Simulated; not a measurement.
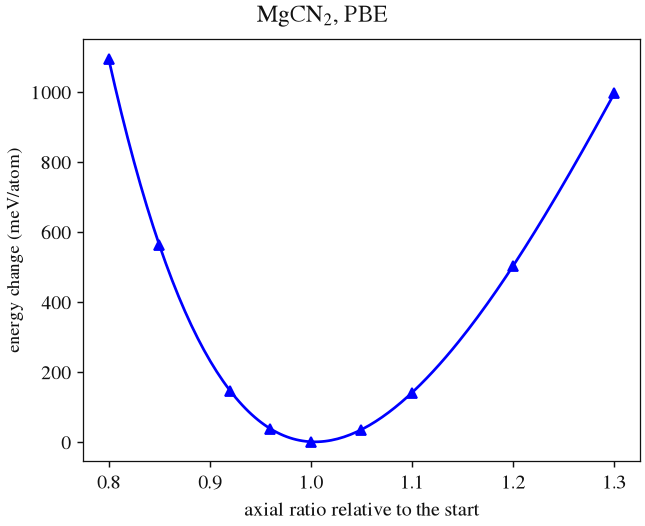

Plotted: energy change against relative axial ratio for MgCN₂, space group R-3m (No. 166).

The given structure:
```xyz
4
Lattice="1.6300 0.9411 4.7157 -1.6300 0.9411 4.7157 0.0000 -1.8822 4.7157" Properties=species:S:1:pos:R:3 pbc="T T T"
Mg    0.0000    0.0000    0.0000
C     0.0000    0.0000    7.0735
N     0.0000    0.0000    5.8484
N     0.0000    0.0000    8.2986
```

How it was computed, with an electronic-structure code: deformation of a crystal at fixed volume, lengths along the axis scaled against those across it, fractional coordinates fixed, by plane-wave density functional theory with PAW datasets, free energies less that of the undisturbed cell, pressure positive in compression; scalar-relativistic. Level: PBE, no spin polarisation.

wave cutoff 420 eV; k mesh 9×9×9; occupations Gaussian; smearing width 0.05 eV; k shift (0, 0, 0) (mesh steps); start as given; path axial; axis direction (0, 0, 1) (Cartesian unit vector).

From this curve and the settings, what does the calculation give for the pressure and gap on the k mesh at the same points?

The pressure falls from 68.9 GPa at relative axial ratio 0.80 to −27.9 GPa at 1.30, and changes sign near 1.02. The gap on the k mesh stays open and runs from 3.608 eV at relative axial ratio 0.80 to 0.443 eV at 1.30, with its largest value, 4.284 eV, at 0.96.

```tsv
axial ratio relative to the start	pressure (GPa)	gap on the k mesh (eV)
0.80	68.9	3.608
0.85	47.3	3.937
0.92	23.6	4.192
0.96	12.8	4.284
1.00	3.8	3.867
1.05	-5.5	3.251
1.10	-12.8	2.645
1.20	-22.8	1.500
1.30	-27.9	0.443
```

Keep in mind: odd k mesh can miss points on the zone edge; reference crystal is not relaxed; the atomic fractions, and in a volume scan the shape, are frozen while scaling, which makes layered, chain and framework solids too stiff.

Run times: 9 of the runs behind this (PBE single point; inputs of 4 atoms) took 2.4 to 2.6 s of wall time each (median 2.4 s), on one thread (processor not recorded). The program was a development build.
